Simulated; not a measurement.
# Al2GaAs3: geometry relaxation (part 2 of 2)

Continued. System: Al2GaAs3 (P6₃mc, 12 atoms in the cell). Method: DFT PBE, scalar-relativistic, plane waves, PAW, no spin polarisation; cutoff 420 eV, 12×12×2 k-mesh, Gaussian smearing of 0.1 eV. The structure derives from a Materials Project entry. It belongs to a series of runs on one base structure; here: superlattice of 2 and 1 planes along [0 0 1].

Geometry of the input (Å; fractional positions):
```
4.0458  0.0000  0.0000
-2.0229  3.5037  0.0000
0.0000  0.0000  19.9438
Al 0.3333  0.6667  0.0002
Al 0.6667  0.3333  0.1669
As 0.3333  0.6667  0.1251
As 0.6667  0.3333  0.2918
Ga 0.3333  0.6667  0.3336
Al 0.6667  0.3333  0.5002
As 0.3333  0.6667  0.4584
As 0.6667  0.3333  0.6251
Al 0.3333  0.6667  0.6669
Ga 0.6667  0.3333  0.8336
As 0.3333  0.6667  0.7918
As 0.6667  0.3333  0.9584
```

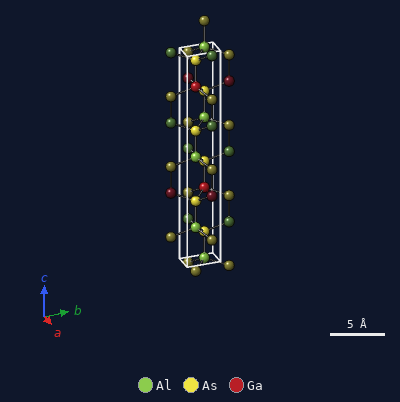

*The geometry at step 3 of the log (ball-and-stick view of the cell of the calculation, seen slightly off an axis; neighbours outside the cell are drawn fainter).*

Output, continued:
```
--- Forces (eV/Å), atoms counted from 1 ---
  atom   1  Al     0.00000000    -0.00000000    -0.00064810
  atom   2  Al     0.00000000     0.00000000     0.00134378
  atom   3  As     0.00000000    -0.00000000     0.00123243
  atom   4  As    -0.00000000     0.00000000    -0.00018918
  atom   5  Ga    -0.00000000    -0.00000000    -0.00176291
  atom   6  Al    -0.00000000     0.00000000    -0.00064810
  atom   7  As     0.00000000    -0.00000000     0.00002614
  atom   8  As     0.00000000     0.00000000     0.00123243
  atom   9  Al    -0.00000000    -0.00000000     0.00134378
  atom  10  Ga    -0.00000000     0.00000000    -0.00176291
  atom  11  As    -0.00000000    -0.00000000    -0.00018918
  atom  12  As    -0.00000000     0.00000000     0.00002614
  max |Σ_I F_I| component: 4.31e-6 eV/Å
--- Stress (GPa, compression-positive) ---
       -0.010200       0.000000       0.000000
        0.000000      -0.010200       0.000000
        0.000000       0.000000       0.027082
  P = ⅓ Tr σ = 0.0022 GPa (0.022 kbar)
--- Band table (eV; the first three rows and the last of 38) ---
  k-point 0: bands = ["-28.2232", "-28.2232", "-28.2232", "-28.2232", "-28.2032", "-28.2032", "-28.2020", "-28.2020", "-28.2020", "-28.2020", "-28.0831", "-28.0831", "-28.0711", "-28.0711", "-28.0711", "-28.0711", "-28.0514", "-28.0514", "-28.0514", "-28.0514", "-28.0136", "-28.0136", "-28.0108", "-28.0108", "-28.0108", "-28.0108", "-28.0021", "-28.0021", "-28.0021", "-28.0021", "-7.9699", "-7.9698", "-7.9294", "-7.9294", "-7.9294", "-7.9294", "-7.8714", "-7.8714", "-7.8714", "-7.8714", "-5.4299", "-5.2475", "-5.0500", "-4.5237", "-4.3857", "-3.9782", "0.7509", "1.6224", "2.0313", "3.9962", "4.4104", "5.5591", "5.5591", "5.7110", "5.7110", "5.8427", "5.8427", "6.1802", "6.1802", "6.4216", "6.4216", "6.4531", "6.6244", "6.6244", "7.5297", "7.8041", "8.4166", "8.4853", "8.8600", "9.2499", "10.3938", "10.3938", "10.6273", "10.6273", "10.7559", "10.7559", "10.7961"]
  k-point 1: bands = ["-28.2232", "-28.2232", "-28.2232", "-28.2232", "-28.2032", "-28.2032", "-28.2020", "-28.2020", "-28.2020", "-28.2020", "-28.0831", "-28.0831", "-28.0711", "-28.0711", "-28.0711", "-28.0711", "-28.0514", "-28.0514", "-28.0514", "-28.0514", "-28.0136", "-28.0136", "-28.0108", "-28.0108", "-28.0108", "-28.0108", "-28.0021", "-28.0021", "-28.0021", "-28.0021", "-7.9698", "-7.9698", "-7.9294", "-7.9294", "-7.9294", "-7.9294", "-7.8714", "-7.8714", "-7.8714", "-7.8714", "-5.3673", "-5.3673", "-4.8234", "-4.8234", "-4.1174", "-4.1174", "1.0332", "1.0332", "2.9277", "2.9277", "5.5473", "5.5473", "5.6103", "5.6103", "5.6103", "5.6103", "6.0123", "6.0123", "6.0123", "6.0123", "6.5469", "6.5469", "6.5469", "6.5469", "7.8056", "7.8056", "8.5812", "8.5812", "8.9168", "8.9168", "10.4660", "10.4660", "10.4660", "10.4660", "10.7209", "10.7209", "11.0400"]
  k-point 2: bands = ["-28.2232", "-28.2232", "-28.2231", "-28.2231", "-28.2031", "-28.2031", "-28.2021", "-28.2021", "-28.2020", "-28.2020", "-28.0830", "-28.0830", "-28.0711", "-28.0711", "-28.0711", "-28.0711", "-28.0514", "-28.0514", "-28.0513", "-28.0513", "-28.0135", "-28.0135", "-28.0109", "-28.0109", "-28.0108", "-28.0108", "-28.0022", "-28.0022", "-28.0021", "-28.0021", "-7.9703", "-7.9703", "-7.9308", "-7.9308", "-7.9278", "-7.9278", "-7.8723", "-7.8723", "-7.8713", "-7.8713", "-5.3672", "-5.1845", "-4.9939", "-4.4701", "-4.3360", "-3.9336", "0.7933", "1.6278", "2.0516", "3.8834", "4.2901", "4.9923", "5.2116", "5.3051", "5.4330", "5.5964", "5.7213", "5.8348", "5.8584", "6.0104", "6.0945", "6.3149", "6.3988", "6.5471", "8.2024", "8.3622", "8.8959", "8.9449", "9.2786", "9.6495", "10.2804", "10.3008", "10.4797", "10.5492", "10.8233", "10.9431", "10.9595"]
  k-point 37: bands = ["-28.2227", "-28.2227", "-28.2225", "-28.2225", "-28.2025", "-28.2025", "-28.2023", "-28.2023", "-28.2022", "-28.2022", "-28.0823", "-28.0823", "-28.0714", "-28.0714", "-28.0713", "-28.0713", "-28.0508", "-28.0508", "-28.0506", "-28.0506", "-28.0128", "-28.0128", "-28.0108", "-28.0108", "-28.0105", "-28.0105", "-28.0019", "-28.0019", "-28.0019", "-28.0019", "-7.9950", "-7.9950", "-7.9291", "-7.9291", "-7.9119", "-7.9119", "-7.8755", "-7.8755", "-7.8733", "-7.8733", "-3.6034", "-3.6034", "-3.5817", "-3.5817", "-3.4462", "-3.4462", "0.4909", "0.4909", "1.3528", "1.3528", "1.5422", "1.5422", "2.6352", "2.6352", "3.1886", "3.1886", "3.9728", "3.9728", "4.2157", "4.2157", "4.2540", "4.2540", "5.2016", "5.2016", "8.9959", "8.9959", "9.1930", "9.1930", "10.7584", "10.7584", "10.9806", "10.9806", "11.2458", "11.2458", "12.8255", "12.8255", "12.8857"]
--- Relaxed structure (3 steps of the walk, 3 accepted, 1 SCFs on fresh bases) ---
  F+E_penalty+E_count = -38858.07296217 eV   max|allowed force component| = 1.763e-3 eV/Å   (the final SCF, on the basis selected at the relaxed cell)
  cell:  # Å, volume = 282.7754 Å³
    - [4.044933350263212, 0.0, 2.6265260115123417e-19]
    - [-2.022466675131606, 3.50301503794284, -1.3132630057561653e-19]
    - [1.2947578110765624e-18, 0.0, 19.95668030097574]
  atoms:
    - { symbol: Al, position: [0.33333333333333337, 0.6666666666666667, 0.0002280528060145036] }
    - { symbol: Al, position: [0.6666666666666667, 0.33333333333333337, 0.1665465800433231] }
    - { symbol: As, position: [0.33333333333333337, 0.6666666666666667, 0.12498337137107439] }
    - { symbol: As, position: [0.6666666666666667, 0.33333333333333337, 0.2913688769479955] }
    - { symbol: Ga, position: [0.33333333333333337, 0.6666666666666667, 0.33394437983352965] }
    - { symbol: Al, position: [0.6666666666666667, 0.33333333333333337, 0.5002280528060145] }
    - { symbol: As, position: [0.33333333333333337, 0.6666666666666667, 0.4589287389980627] }
    - { symbol: As, position: [0.6666666666666667, 0.33333333333333337, 0.6249833713710744] }
    - { symbol: Al, position: [0.33333333333333337, 0.6666666666666667, 0.6665465800433231] }
    - { symbol: Ga, position: [0.6666666666666667, 0.33333333333333337, 0.8339443798335295] }
    - { symbol: As, position: [0.33333333333333337, 0.6666666666666667, 0.7913688769479955] }
    - { symbol: As, position: [0.6666666666666667, 0.33333333333333337, 0.958928738998063] }
--- Löwdin populations: 12 sites ---
  site symbol       q [e]
     0     Al      2.6043
     1     Al      2.6047
     2     As     15.3485
     3     As     15.1074
     4     Ga     12.9205
     5     Al      2.6043
     6     As     15.2685
     7     As     15.3485
     8     Al      2.6047
     9     Ga     12.9205
    10     As     15.1074
    11     As     15.2685
  spilling = 0.002283 (of n_electrons = 128.000000)
```

File populations.tsv:
```
# site	symbol	l	j	q
# orbitals = lowdin
# n_electrons = 128.000000
# spilling = 0.002283
0	Al	0_3S	-	0.900749
0	Al	1_3P	-	1.703549
1	Al	0_3S	-	0.902977
1	Al	1_3P	-	1.701710
2	As	0_4S	-	1.474930
2	As	1_4P	-	3.876936
2	As	2_3D	-	9.996649
3	As	0_4S	-	1.485111
3	As	1_4P	-	3.625191
3	As	2_3D	-	9.997104
4	Ga	0_4S	-	1.141345
4	Ga	1_4P	-	1.789989
4	Ga	2_3D	-	9.989153
5	Al	0_3S	-	0.900749
5	Al	1_3P	-	1.703549
6	As	0_4S	-	1.475651
6	As	1_4P	-	3.796084
6	As	2_3D	-	9.996773
7	As	0_4S	-	1.474930
7	As	1_4P	-	3.876936
7	As	2_3D	-	9.996649
8	Al	0_3S	-	0.902977
8	Al	1_3P	-	1.701710
9	Ga	0_4S	-	1.141345
9	Ga	1_4P	-	1.789989
9	Ga	2_3D	-	9.989153
10	As	0_4S	-	1.485111
10	As	1_4P	-	3.625191
10	As	2_3D	-	9.997104
11	As	0_4S	-	1.475651
11	As	1_4P	-	3.796084
11	As	2_3D	-	9.996773
```

Trajectory as extended XYZ (Å, eV, eV/Å), 4 frames, from step=1 to step=4:
```
12
Lattice="4.0458 0.0000 0.0000 -2.0229 3.5037 0.0000 0.0000 0.0000 19.9438" Properties=species:S:1:pos:R:3:forces:R:3 step=1 energy=-38858.07080 pressure_GPa=0.01
Al    0.0000    2.3358    0.0046    0.0000   0.0000  -0.0357
Al    2.0229    1.1679    3.3286    0.0000   0.0000  -0.0315
As    0.0000    2.3358    2.4950    0.0000   0.0000   0.0110
As    2.0229    1.1679    5.8190    0.0000   0.0000  -0.0821
Ga    0.0000    2.3358    6.6526    0.0000   0.0000   0.0579
Al    2.0229    1.1679    9.9765    0.0000   0.0000  -0.0357
As    0.0000    2.3358    9.1429    0.0000   0.0000   0.0803
As    2.0229    1.1679   12.4669    0.0000   0.0000   0.0110
Al    0.0000    2.3358   13.3005    0.0000   0.0000  -0.0315
Ga    2.0229    1.1679   16.6245    0.0000   0.0000   0.0579
As    0.0000    2.3358   15.7909    0.0000   0.0000  -0.0821
As    2.0229    1.1679   19.1149    0.0000   0.0000   0.0803
12
Lattice="4.0431 0.0000 0.0000 -2.0216 3.5015 0.0000 0.0000 0.0000 19.9740" Properties=species:S:1:pos:R:3:forces:R:3 step=2 energy=-38858.07246 pressure_GPa=0.00
Al    0.0000    2.3343    0.0060    0.0000   0.0000  -0.0016
Al    2.0216    1.1672    3.3241    0.0000   0.0000   0.0130
As    0.0000    2.3343    2.4944    0.0000   0.0000   0.0069
As    2.0216    1.1672    5.8156    0.0000   0.0000   0.0405
Ga    0.0000    2.3343    6.6743    0.0000   0.0000  -0.0363
Al    2.0216    1.1672    9.9930    0.0000   0.0000  -0.0016
As    0.0000    2.3343    9.1698    0.0000   0.0000  -0.0225
As    2.0216    1.1672   12.4814    0.0000   0.0000   0.0069
Al    0.0000    2.3343   13.3110    0.0000   0.0000   0.0130
Ga    2.0216    1.1672   16.6613    0.0000   0.0000  -0.0363
As    0.0000    2.3343   15.8026    0.0000   0.0000   0.0405
As    2.0216    1.1672   19.1567    0.0000   0.0000  -0.0225
12
Lattice="4.0449 0.0000 0.0000 -2.0225 3.5030 0.0000 0.0000 0.0000 19.9567" Properties=species:S:1:pos:R:3:forces:R:3 step=3 energy=-38858.07295 pressure_GPa=0.00
Al    0.0000    2.3353    0.0046    0.0000   0.0000  -0.0006
Al    2.0225    1.1677    3.3237    0.0000   0.0000   0.0013
As    0.0000    2.3353    2.4943    0.0000   0.0000   0.0012
As    2.0225    1.1677    5.8148    0.0000   0.0000  -0.0002
Ga    0.0000    2.3353    6.6644    0.0000   0.0000  -0.0018
Al    2.0225    1.1677    9.9829    0.0000   0.0000  -0.0006
As    0.0000    2.3353    9.1587    0.0000   0.0000   0.0000
As    2.0225    1.1677   12.4726    0.0000   0.0000   0.0012
Al    0.0000    2.3353   13.3021    0.0000   0.0000   0.0013
Ga    2.0225    1.1677   16.6428    0.0000   0.0000  -0.0018
As    0.0000    2.3353   15.7931    0.0000   0.0000  -0.0002
As    2.0225    1.1677   19.1370    0.0000   0.0000   0.0000
12
Lattice="4.0449 0.0000 0.0000 -2.0225 3.5030 0.0000 0.0000 0.0000 19.9567" Properties=species:S:1:pos:R:3:forces:R:3 step=4 energy=-38858.07296 pressure_GPa=0.00
Al    0.0000    2.3353    0.0046    0.0000   0.0000  -0.0006
Al    2.0225    1.1677    3.3237    0.0000   0.0000   0.0013
As    0.0000    2.3353    2.4943    0.0000   0.0000   0.0012
As    2.0225    1.1677    5.8148    0.0000   0.0000  -0.0002
Ga    0.0000    2.3353    6.6644    0.0000   0.0000  -0.0018
Al    2.0225    1.1677    9.9829    0.0000   0.0000  -0.0006
As    0.0000    2.3353    9.1587    0.0000   0.0000   0.0000
As    2.0225    1.1677   12.4726    0.0000   0.0000   0.0012
Al    0.0000    2.3353   13.3021    0.0000   0.0000   0.0013
Ga    2.0225    1.1677   16.6428    0.0000   0.0000  -0.0018
As    0.0000    2.3353   15.7931    0.0000   0.0000  -0.0002
As    2.0225    1.1677   19.1370    0.0000   0.0000   0.0000
```

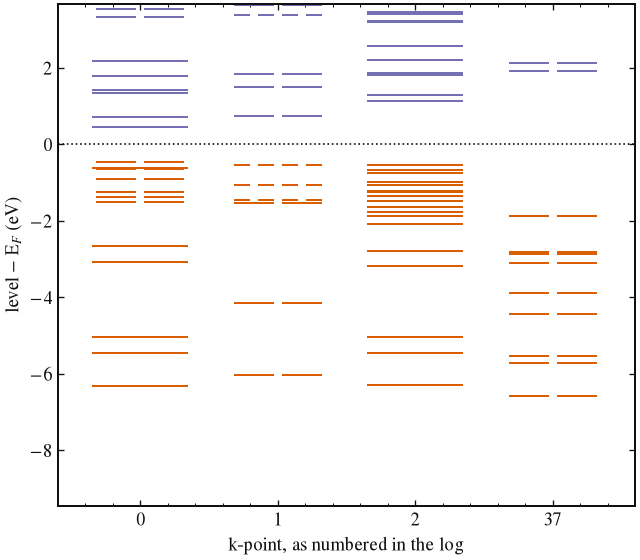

*Kohn–Sham levels near the Fermi level (dotted) at the few k-points that the log prints; levels within 0.02 eV of each other stand side by side.*

Among these points the highest filled and lowest empty levels are 0.91 eV apart, which is the gap on the mesh.

Time and hardware: a run of the PBE cell relaxation behind this (12 atoms in its input) took 73 s on 4 threads of AMD EPYC 7R43 (Zen 3), with a peak memory of 1.3 GiB. The command was `dft run input.yaml --threads 4 --pin off --max-ram 12288MiB --backend cpu --events-out ev --progress --plain --runs-dir out`. The host was shared with other jobs. The program was a development build.
